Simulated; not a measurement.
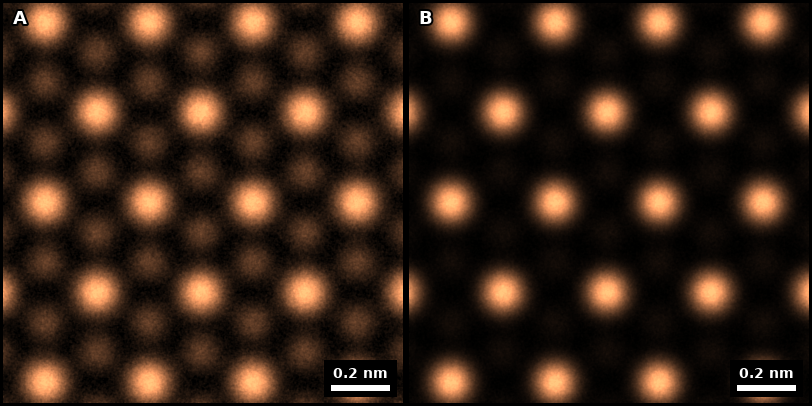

Two simulated images of the same area of HfS$_{2}$ (P-3m1, No. 164) along [001], with a probe of 1.13 Å. One is incoherent Z contrast (Z^1.8 per atom), the other the projected potential of neutral atoms blurred by the probe (iDPC-like, thin sample). Brightness is counted from the darkest point of the image. Shot noise was added. Model: a calculation's starting geometry.

Q: Which panel is which, and how can one tell?

B is the Z-contrast image and A the potential image. The columns of 1 S per repeat reach about 5 % of the brightest peak (1 Hf) in B but about 28 % in A, mainly since the potential grows much more slowly with atomic number. The S columns show clearly in A alone.

Run time: the PBEsol single point behind this (18 atoms in its input) took 10 s of wall time on 4 threads (processor not recorded). The program was a development build.
